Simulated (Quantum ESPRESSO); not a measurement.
# Electronic-structure run, with input and output: CO₂ (part 2 of 3)

CO₂ (I-42d, 6 atoms in the cell); Kohn-Sham DFT of a periodic cell, PBE, SSSP 1.3 efficiency PBE, no spin polarisation (Quantum ESPRESSO 7.5); cutoff 748.31 eV, 9×9×9 k-mesh, fermi-dirac of 0.05 eV. The structure derives from a Materials Project entry.

Geometry of the input (Å; fractional positions):
```
-1.9747  1.9747  3.0141
1.9747  -1.9747  3.0141
1.9747  1.9747  -3.0141
O  0.8750  0.9598  0.5848
O  0.3750  0.2902  0.4152
O  0.0402  0.6250  0.9152
O  0.7098  0.1250  0.0848
C  0.0000  0.0000  0.0000
C  0.7500  0.2500  0.5000
```

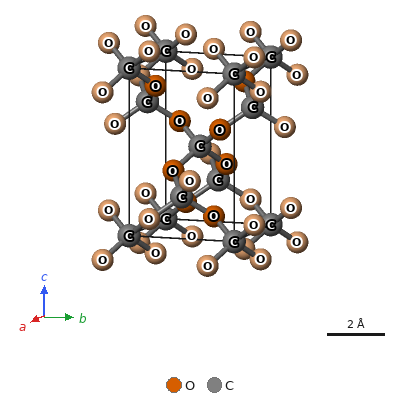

Figure 1. The structure (ball-and-stick view of the cell 2 times as large as that of the calculation, set on its symmetry axes, seen slightly off an axis; neighbours outside the cell are drawn fainter).

**Log, continued**
```
   -17.6603 -16.1557 -14.0268 -13.8139  -7.2133  -5.8052  -3.2251  -2.6751
     0.1016   1.1714   2.3005   2.6649   3.9692   4.1672   4.4478   4.5893
    13.4045  13.9769  14.8067  15.1684  16.7032  17.2026  19.1162  19.2319

          k = 0.5955 0.4764 0.0780 (  2201 PWs)   bands (ev):

   -17.0126 -16.8868 -13.9868 -13.9409  -6.5452  -6.3412  -2.8535  -2.8237
     0.4228   0.5796   2.2745   2.4356   4.3193   4.3576   4.4741   4.4816
    13.7686  13.8304  14.7605  14.8902  16.7606  16.8712  19.6431  19.6879

          k = 0.2382 0.0000 0.1561 (  2178 PWs)   bands (ev):

   -18.6245 -14.6110 -13.9442 -13.5069  -8.7102  -4.5738  -4.3754  -3.1854
     0.4896   1.7761   2.5473   2.9290   3.5383   4.1280   4.2281   4.4856
    13.0338  14.1814  14.2422  14.8880  16.8900  17.8881  18.2537  19.7287

          k = 0.3573 0.1191 0.1561 (  2181 PWs)   bands (ev):

   -18.3377 -15.1921 -13.9981 -13.5658  -8.2185  -4.8685  -4.0279  -2.9518
     0.3424   1.8126   2.4356   2.7313   3.4929   3.9666   4.2820   4.6428
    13.0388  14.1671  14.6290  15.1250  16.9373  17.9546  18.1728  19.6531

          k = 0.4764 0.2382 0.1561 (  2191 PWs)   bands (ev):

   -17.8904 -15.8649 -14.0515 -13.7272  -7.5350  -5.3182  -3.5375  -2.8020
     0.2390   1.2422   2.3844   2.7780   3.6367   4.0171   4.3790   4.7099
    13.2011  14.0849  14.7448  15.2253  16.8705  17.6083  18.8453  19.3400

          k = 0.5955 0.3573 0.1561 (  2198 PWs)   bands (ev):

   -17.3531 -16.5173 -14.0602 -13.8782  -6.8564  -5.8150  -3.1320  -2.8564
     0.2971   0.8709   2.1317   2.6342   4.0265   4.2678   4.4679   4.5993
    13.5702  13.9492  14.5969  14.9853  16.8760  17.3149  19.2493  19.6300

          k = 0.1191-0.1191 0.1561 (  2189 PWs)   bands (ev):

   -18.7230 -14.3296 -13.9360 -13.5323  -8.8888  -4.6408  -4.3105  -3.3080
     0.5457   1.6355   2.4945   3.2221   3.6840   4.1531   4.2129   4.3696
    13.0278  14.0170  14.3075  14.6621  16.8808  17.9345  18.1934  19.8722

          k = 0.3573 0.0000 0.2341 (  2196 PWs)   bands (ev):

   -18.2961 -15.2840 -13.9851 -13.5988  -8.1515  -4.5632  -4.0948  -3.0993
     0.5787   1.7321   2.1362   2.6536   3.2787   3.9924   4.3698   4.7780
    13.1495  14.2725  14.4305  15.1905  16.9588  18.0091  18.2553  19.5121

          k = 0.4764 0.1191 0.2341 (  2186 PWs)   bands (ev):

   -18.0051 -15.7454 -14.0307 -13.6612  -7.7760  -4.7999  -3.7798  -2.9748
     0.5196   1.2345   2.1937   2.7734   3.4220   3.7698   4.4815   4.8667
    13.1275  14.2825  14.6235  15.2490  17.0753  17.7503  18.5926  19.5309

          k = 0.5955 0.2382 0.2341 (  2185 PWs)   bands (ev):

   -17.6620 -16.1682 -14.0827 -13.7870  -7.2670  -5.2102  -3.4154  -2.9662
     0.4048   0.9948   2.0687   2.7864   3.6115   4.0577   4.5066   4.7565
    13.3574  14.0930  14.5533  15.1395  17.0550  17.5787  19.1260  19.3399

          k = 0.7146 0.3573 0.2341 (  2181 PWs)   bands (ev):

   -17.4714 -16.3773 -14.1042 -13.8506  -6.9647  -5.4670  -3.2354  -3.0258
     0.3478   0.9894   1.9624   2.7072   3.8265   4.2748   4.5152   4.5839
    13.6217  13.9191  14.4801  14.9478  17.0750  17.4852  19.1956  19.5668

          k = 0.1191-0.2382 0.2341 (  2180 PWs)   bands (ev):

   -18.4569 -14.9253 -13.9894 -13.6242  -8.3174  -4.6843  -4.0521  -3.2280
     0.5918   1.7092   2.4009   2.5971   3.4604   4.2115   4.3055   4.4907
    13.2536  13.9785  14.4430  15.0243  16.8643  17.9685  18.2308  19.6617

          k = 0.4764 0.0000 0.3121 (  2178 PWs)   bands (ev):

   -18.0009 -15.7811 -14.0056 -13.6538  -7.8266  -4.5343  -3.8047  -3.1169
     0.8019   1.1367   1.9331   2.7244   3.2813   3.7225   4.5667   4.9582
    13.1716  14.3703  14.5888  15.2335  17.2606  17.6336  18.5423  19.4084

          k = 0.5955 0.1191 0.3121 (  2179 PWs)   bands (ev):

   -17.8830 -15.9231 -14.0384 -13.7033  -7.6356  -4.7250  -3.6321  -3.1002
     0.7381   0.9809   1.9710   2.7844   3.2992   3.8498   4.5723   4.9008
    13.2390  14.2606  14.5759  15.2261  17.2859  17.5212  18.8042  19.3326

          k = 0.7146 0.2382 0.3121 (  2183 PWs)   bands (ev):

   -17.8198 -15.9513 -14.0928 -13.7732  -7.3829  -5.0248  -3.4856  -3.1044
     0.6342   0.9295   2.0619   2.6979   3.5068   4.1771   4.5200   4.6542
    13.4733  13.9697  14.5389  15.0605  17.1137  17.6012  19.0761  19.4806

          k = 0.1191-0.3573 0.3121 (  2181 PWs)   bands (ev):

   -18.1161 -15.5568 -14.0254 -13.6839  -7.8389  -4.7005  -3.7808  -3.1557
     0.7516   1.2200   2.1267   2.6311   3.2712   4.0716   4.4627   4.7605
    13.3125  14.0943  14.5363  15.1813  17.0644  17.7418  18.5951  19.5449

          k = 0.2382-0.2382 0.3121 (  2175 PWs)   bands (ev):

   -18.1630 -15.4339 -14.0604 -13.7110  -7.8017  -4.8448  -3.7319  -3.1749
     0.7271   1.1794   2.2834   2.5666   3.4453   4.2503   4.4642   4.4797
    13.4281  13.8854  14.5936  15.0474  16.9873  17.7125  18.7015  19.5733

          k = 0.2382 0.2382 0.1561 (  2171 PWs)   bands (ev):

   -18.4186 -15.0201 -13.9938 -13.5561  -8.3344  -5.0354  -3.9315  -2.9819
     0.3131   1.7635   2.6460   2.6981   3.7175   4.0923   4.2878   4.3664
    13.1116  13.9737  14.7369  14.9215  16.9878  17.8363  18.0787  19.6890

          k = 0.3573 0.3573 0.1561 (  2185 PWs)   bands (ev):

   -17.9347 -15.7943 -14.0332 -13.7174  -7.5909  -5.5208  -3.4628  -2.7555
     0.1852   1.2363   2.6446   2.7425   3.8448   3.9621   4.4644   4.4887
    13.2973  13.9558  14.8787  15.0051  16.8878  17.5072  18.8017  19.2279

          k = 0.4764 0.4764 0.1561 (  2189 PWs)   bands (ev):

   -17.3055 -16.5752 -14.0066 -13.8935  -6.8084  -6.1033  -3.0593  -2.7944
     0.3532   0.7374   2.4789   2.5346   4.1737   4.2535   4.4607   4.5158
    13.6434  13.9029  14.6917  14.7725  16.9026  17.2452  19.2506  19.5878

          k =-0.0000-0.0000 0.1561 (  2193 PWs)   bands (ev):

   -18.8269 -13.9096 -13.9096 -13.6791  -9.0985  -4.4551  -4.4551  -3.4816
     0.6494   1.4830   2.4127   3.6433   3.6433   4.2215   4.2215   4.2470
    12.9762  14.1611  14.1611  14.3399  16.8323  17.9796  18.2997  19.9105

          k = 0.3573 0.2382 0.2341 (  2179 PWs)   bands (ev):

   -18.0908 -15.5758 -14.0434 -13.6610  -7.8162  -5.1237  -3.6638  -2.9409
     0.4368   1.1962   2.5139   2.7543   3.6145   4.0478   4.3650   4.6016
    13.2643  13.9808  14.7182  15.0478  16.9981  17.6934  18.6266  19.5315

          k = 0.4764 0.3573 0.2341 (  2187 PWs)   bands (ev):

   -17.5883 -16.2482 -14.0555 -13.8062  -7.1584  -5.6531  -3.2949  -2.8635
     0.4034   0.7957   2.4553   2.8285   3.9266   4.0607   4.4292   4.6113
    13.4871  13.9524  14.5866  14.8780  17.0234  17.6502  19.1188  19.3102

          k = 0.5955 0.4764 0.2341 (  2195 PWs)   bands (ev):

   -17.1305 -16.7611 -14.0232 -13.9112  -6.6449  -6.1023  -3.0595  -2.9757
     0.4351   0.7168   2.3602   2.7140   4.1734   4.2599   4.4446   4.4707
    13.7521  13.8777  14.4285  14.6717  17.2246  17.4425  19.2320  19.4156

          k = 0.0000-0.1191 0.2341 (  2187 PWs)   bands (ev):

   -18.6487 -14.3903 -13.9494 -13.7638  -8.5776  -4.3843  -4.2823  -3.5253
     0.7173   1.6616   2.2940   3.1172   3.4289   4.0827   4.3265   4.3719
    13.3010  14.0800  14.1604  14.7846  16.6601  18.1222  18.2169  19.7315

          k = 0.4764 0.2382 0.3121 (  2194 PWs)   bands (ev):

   -17.7845 -16.0237 -14.0671 -13.7276  -7.4740  -5.1438  -3.4656  -2.9979
     0.5685   0.8352   2.2380   2.9121   3.6511   3.8676   4.4743   4.7826
    13.3677  14.0857  14.5147  15.0705  17.1399  17.6490  19.0168  19.3651

          k = 0.5955 0.3573 0.3121 (  2185 PWs)   bands (ev):

   -17.4697 -16.3893 -14.0755 -13.8238  -7.0401  -5.6010  -3.2605  -2.9888
     0.4393   0.7912   2.2801   2.9017   3.9242   4.0955   4.4445   4.6118
    13.5939  13.9566  14.3881  14.8217  17.1999  17.7087  19.1414  19.3367

          k =-0.0000-0.2382 0.3121 (  2190 PWs)   bands (ev):

   -18.3462 -15.1075 -13.9919 -13.7643  -8.0114  -4.4274  -4.0238  -3.4068
     0.8283   1.7346   2.0662   2.4418   3.1585   4.1647   4.4137   4.6015
    13.4620  14.0428  14.3102  15.1644  16.7890  17.9050  18.4781  19.4655

          k = 0.1191-0.1191 0.3121 (  2191 PWs)   bands (ev):

   -18.4276 -14.8796 -14.0115 -13.8295  -8.0499  -4.4131  -4.0076  -3.5554
     0.8470   1.7132   2.1399   2.5908   3.2499   3.9849   4.4584   4.4942
    13.5870  13.9468  14.2978  15.0447  16.6412  17.8972  18.5073  19.5866

          k = 0.7146 0.3573 0.3902 (  2175 PWs)   bands (ev):

   -17.7516 -16.0409 -14.0804 -13.7590  -7.3455  -5.3726  -3.4159  -2.9577
     0.6397   0.6629   2.4025   2.8635   3.7603   4.1451   4.4757   4.5150
    13.4679  13.9308  14.5902  14.8669  17.0980  17.7085  19.1156  19.3940

          k = 0.0000-0.3573 0.3902 (  2181 PWs)   bands (ev):

   -18.0111 -15.7135 -14.0239 -13.7688  -7.6323  -4.4832  -3.8035  -3.2496
     1.0090   1.1512   1.8090   2.5542   3.0072   4.1146   4.5721   4.7860
    13.3223  14.1426  14.5535  15.3184  17.1449  17.6247  18.6804  19.4374

          k = 0.1191-0.2382 0.3902 (  2181 PWs)   bands (ev):

   -18.0989 -15.5080 -14.0607 -13.8470  -7.5364  -4.5643  -3.7480  -3.3929
     1.0135   1.2851   1.9426   2.3735   3.1278   4.0573   4.5809   4.6400
    13.5804  13.9249  14.5056  15.2171  16.8852  17.6684  18.8421  19.4588

          k =-0.0000 0.5955-0.2341 (  2179 PWs)   bands (ev):

   -17.8811 -15.9217 -14.0420 -13.7312  -7.5761  -4.5380  -3.8604  -3.0384
     0.6684   1.1506   1.9357   2.7464   3.0389   3.9491   4.6055   4.8687
    13.0865  14.3338  14.6596  15.3897  17.2239  17.6206  18.6924  19.3596

          k =-0.9528-0.3573-0.2341 (  2179 PWs)   bands (ev):

   -17.7873 -15.9961 -14.0838 -13.8456  -7.2482  -4.7314  -3.6394  -3.1489
     0.7205   1.1504   1.7944   2.5091   3.1472   4.1336   4.6415   4.7247
    13.3189  14.0685  14.6663  15.3493  17.1062  17.5148  18.9974  19.2986

          k =-0.8337-0.2382-0.2341 (  2179 PWs)   bands (ev):

   -17.7566 -16.0014 -14.1179 -13.8949  -7.0593  -4.9114  -3.4576  -3.2543
     0.7095   1.1805   1.7368   2.4412   3.3246   4.0521   4.6682   4.6829
    13.6318  13.8176  14.6574  15.1909  16.9980  17.4737  19.1470  19.4544

          k =-0.0000 0.4764-0.1561 (  2182 PWs)   bands (ev):

   -18.1090 -15.5812 -14.0336 -13.6396  -7.8668  -4.6077  -4.1251  -2.9002
     0.3901   1.5886   2.2813   2.6827   3.2713   3.8575   4.4413   4.7978
    12.9290  14.4336  14.6240  15.3414  16.9858  17.9739  18.4182  19.5782

          k = 0.1191 0.5955-0.1561 (  2181 PWs)   bands (ev):

   -17.7796 -16.0189 -14.0860 -13.7872  -7.3297  -4.8797  -3.7357  -2.9075
     0.4102   1.1879   2.0837   2.6542   3.2206   4.1072   4.5474   4.7555
    13.0484  14.2268  14.7549  15.4503  16.9826  17.6738  18.9008  19.4052

          k =-0.8337-0.3573-0.1561 (  2193 PWs)   bands (ev):

   -17.4685 -16.3711 -14.1161 -13.9158  -6.8039  -5.2899  -3.3283  -3.0278
     0.4071   1.0806   1.7933   2.4636   3.5841   4.1682   4.6225   4.6967
    13.4511  13.9313  14.7364  15.2307  16.9412  17.3623  19.1997  19.5009

          k =-0.0000 0.3573-0.0780 (  2169 PWs)   bands (ev):

   -18.4502 -14.9874 -13.9907 -13.5091  -8.4119  -4.6448  -4.3889  -2.9282
     0.2856   2.0557   2.5611   2.7389   3.4084   4.0267   4.2470   4.5424
    12.8707  14.3439  14.5431  15.0575  16.9823  17.7039  18.4544  19.6098

          k = 0.1191 0.4764-0.0780 (  2179 PWs)   bands (ev):

   -18.0848 -15.5838 -14.0556 -13.6725  -7.7609  -4.9679  -3.9306  -2.8003
     0.2059   1.6906   2.3968   2.6716   3.3301   4.0580   4.3596   4.6640
    12.9131  14.2672  14.8039  15.3612  16.8551  17.8732  18.5529  19.5208

          k = 0.2382 0.5955-0.0780 (  2193 PWs)   bands (ev):

   -17.5827 -16.2418 -14.0864 -13.8622  -7.0061  -5.4708  -3.3815  -2.7977
     0.2305   1.1023   2.1156   2.5058   3.6783   4.2907   4.4633   4.6615
    13.2356  14.0520  14.8317  15.3374  16.7479  17.4025  19.1236  19.5257

          k =-0.7146-0.3573-0.0780 (  2205 PWs)   bands (ev):

   -17.1265 -16.7512 -14.0677 -13.9703  -6.4646  -5.9065  -3.0207  -2.9545
     0.3864   0.7580   1.9900   2.3479   4.0361   4.2250   4.5899   4.6180
    13.6671  13.7893  14.8132  15.0703  16.8336  17.0337  19.5007  19.6556

          k =-0.0000 0.2382-0.0000 (  2173 PWs)   bands (ev):

   -18.7191 -14.4294 -13.9327 -13.3743  -8.9877  -4.6299  -4.5359  -3.0848
     0.3627   1.7489   2.7001   3.3744   3.5664   4.1618   4.1898   4.3013
    12.8234  14.1961  14.4127  14.6088  17.1669  17.4700  18.3913  19.8548

          k = 0.1191 0.3573-0.0000 (  2177 PWs)   bands (ev):

   -18.4150 -15.0390 -13.9964 -13.5314  -8.3420  -4.9638  -4.1213  -2.8629
     0.1790   2.1203   2.5415   2.8025   3.4595   4.1027   4.1849   4.4760
    12.8973  14.2121  14.7530  15.0150  16.9792  17.7296  18.2638  19.6682

          k = 0.2382 0.4764-0.0000 (  2181 PWs)   bands (ev):

   -17.9314 -15.7928 -14.0457 -13.7413  -7.5295  -5.4362  -3.5435  -2.7052
     0.0627   1.6112   2.2464   2.7055   3.6336   4.1912   4.3185   4.6218
    13.1221  14.0854  14.8764  15.3537  16.7157  17.5098  18.7885  19.2351

          k = 0.3573 0.5955-0.0000 (  2205 PWs)   bands (ev):

   -17.3019 -16.5710 -14.0304 -13.9250  -6.7170  -6.0102  -3.0420  -2.7519
     0.2574   0.8259   2.1747   2.3956   4.1015   4.3657   4.4877   4.5608
    13.5525  13.9200  14.8393  15.0922  16.6729  16.9842  19.3497  19.7943

          k = 0.4764 0.4764 0.3121 (  2179 PWs)   bands (ev):

   -17.2330 -16.6507 -14.0269 -13.8994  -6.7143  -6.0152  -3.1648  -2.9922
     0.5612   0.6169   2.5176   2.7786   4.1002   4.1817   4.4372   4.4747
    13.7168  13.8886  14.4096  14.5676  17.3555  17.7405  19.0963  19.1863

          k = 0.0000 0.0000 0.3121 (  2197 PWs)   bands (ev):

   -18.5189 -14.5713 -13.9873 -13.9873  -8.1236  -4.1162  -4.1162  -3.8605
     0.8903   1.7420   2.0894   3.1813   3.1813   3.5291   4.4580   4.4580
    13.7178  14.1038  14.1038  14.8974  16.4346  17.9399  18.5095  19.6426

          k =-0.0000-0.1191 0.3902 (  2193 PWs)   bands (ev):

   -18.2511 -15.1766 -14.0315 -13.9830  -7.5687  -4.2659  -3.8949  -3.7075
     1.0481   1.8056   1.9364   2.4377   2.9378   3.5875   4.5958   4.6244
    13.8462  14.0093  14.3032  15.2005  16.4828  17.6906  18.8203  19.4369

          k = 0.0000-0.2382 0.4682 (  2193 PWs)   bands (ev):

   -17.9028 -15.7915 -14.0761 -13.9606  -7.1194  -4.5185  -3.7510  -3.3670
     1.1978   1.2809   1.7466   2.2034   2.8840   3.8504   4.6936   4.7409
    13.5286  13.9822  14.6816  15.4241  16.7997  17.5018  18.9888  19.3063

          k = 0.1191-0.1191 0.4682 (  2187 PWs)   bands (ev):

   -17.9487 -15.6926 -14.0902 -14.0077  -7.0418  -4.5427  -3.6305  -3.5486
     1.2326   1.4874   1.7521   2.2323   2.8421   3.4993   4.7280   4.7517
    13.8288  13.8522  14.6676  15.3461  16.5891  17.4368  19.1361  19.3142

          k =-0.0000 0.7146-0.1561 (  2183 PWs)   bands (ev):

   -17.6616 -16.1477 -14.1160 -13.9013  -6.9817  -4.6672  -3.8033  -3.0490
     0.6806   1.1262   1.8951   2.4480   2.9024   4.1068   4.6397   4.7665
    13.1265  14.1055  14.8654  15.6012  16.9865  17.5299  19.0013  19.1824

          k =-0.9528-0.2382-0.1561 (  2187 PWs)   bands (ev):

   -17.5942 -16.1997 -14.1266 -14.0057  -6.6452  -4.8875  -3.5267  -3.2419
     0.8861   1.2615   1.6643   2.2169   3.0115   3.7267   4.7566   4.8235
    13.4977  13.8856  14.9339  15.4694  16.8001  17.2943  19.1105  19.2517

          k =-0.0000 0.5955-0.0780 (  2179 PWs)   bands (ev):

   -17.8081 -15.9648 -14.1193 -13.7935  -7.2644  -4.7068  -4.0150  -2.8449
     0.3510   1.2660   2.2628   2.7485   2.8651   4.2197   4.5153   4.6612
    12.8490  14.2708  14.8717  15.6283  16.8888  17.8888  18.7787  19.5772

          k = 0.1191 0.7146-0.0780 (  2193 PWs)   bands (ev):

   -17.4611 -16.3750 -14.1459 -13.9451  -6.6544  -5.0728  -3.5991  -2.9618
     0.4982   1.0481   1.9840   2.3127   3.1769   4.0855   4.6108   4.7939
    13.1329  14.0317  14.9956  15.5948  16.8117  17.4525  19.0231  19.4000

          k =-0.8337-0.2382-0.0780 (  2199 PWs)   bands (ev):

   -17.2295 -16.6252 -14.1207 -14.0443  -6.2303  -5.4467  -3.2287  -3.1767
     0.6315   0.9750   1.7858   2.1553   3.4797   3.7761   4.7853   4.7892
    13.6128  13.6761  15.0849  15.3543  16.8619  17.0747  19.2476  19.3979

          k =-0.0000 0.4764-0.0000 (  2189 PWs)   bands (ev):

   -18.1517 -15.4763 -14.0678 -13.6486  -7.8343  -4.6826  -4.2561  -2.8047
     0.2177   1.8242   2.5578   2.5742   3.1586   4.0897   4.4163   4.5560
    12.7807  14.3808  14.7865  15.3593  16.9059  17.9053  18.6823  19.4383

          k = 0.1191 0.5955-0.0000 (  2177 PWs)   bands (ev):

   -17.7411 -16.0398 -14.1221 -13.8243  -7.1378  -5.0434  -3.7654  -2.8041
     0.2621   1.2532   2.3060   2.4669   3.2359   4.3349   4.4150   4.6460
    12.9241  14.1833  14.9237  15.5901  16.7769  17.7326  18.9323  19.5345

          k = 0.2382 0.7146-0.0000 (  2190 PWs)   bands (ev):

   -17.2221 -16.6398 -14.1051 -13.9968  -6.3737  -5.6476  -3.2544  -2.9385
     0.4489   0.8303   2.0414   2.1595   3.6998   4.1124   4.6278   4.7358
    13.3898  13.8798  15.0182  15.3015  16.7803  17.1554  19.2796  19.6330

          k =-0.0000-0.0000 0.4682 (  2190 PWs)   bands (ev):

   -18.0167 -15.5633 -14.0726 -14.0726  -7.0242  -4.4055  -3.6902  -3.6902
     1.2224   1.8285   1.9356   2.6178   2.6178   2.6991   4.7538   4.7538
    13.9773  13.9773  14.6105  15.3444  16.3003  17.3457  19.3597  19.3597

          k = 0.0000-0.1191 0.5462 (  2189 PWs)   bands (ev):

   -17.6741 -16.0819 -14.1141 -14.0811  -6.5195  -4.7603  -3.5453  -3.4204
     1.3603   1.5582   1.8190   2.0097   2.5711   3.0248   4.8436   4.8792
    13.7521  13.9138  15.0110  15.5292  16.4103  17.0925  19.1811  19.2372

          k =-0.0000 0.8337-0.0780 (  2190 PWs)   bands (ev):

   -17.3516 -16.4919 -14.1618 -14.0359  -6.2668  -5.0271  -3.5784  -3.1344
     0.8715   1.2159   1.8801   2.1206   2.7396   3.5211   4.7831   4.9277
    13.3383  13.9532  15.1913  15.6932  16.6384  17.1392  18.9998  19.2204

          k =-0.9528-0.1191-0.0780 (  2188 PWs)   bands (ev):

   -17.3078 -16.5378 -14.1303 -14.1055  -6.0446  -5.1748  -3.3520  -3.3365
     1.2320   1.3085   1.7094   2.0035   2.7633   3.0375   4.9131   4.9204
    13.7321  13.7344  15.3064  15.5874  16.5211  16.8620  19.1419  19.1786

          k =-0.0000 0.7146-0.0000 (  2197 PWs)   bands (ev):

   -17.4571 -16.3783 -14.1746 -13.9377  -6.6036  -4.9251  -3.7769  -2.9294
     0.5025   1.0537   2.1092   2.4232   2.8414   4.0572   4.5759   4.8344
    12.9868  14.0864  15.0756  15.7866  16.7452  17.5681  18.8739  19.3891

          k = 0.1191 0.8337-0.0000 (  2199 PWs)   bands (ev):
```

Time and hardware: the PBE band structure behind this (6 atoms in its input) took 36 s (wall time) on 2 MPI ranks of Intel Xeon 6975P-C (Granite Rapids). The host was shared with other jobs.
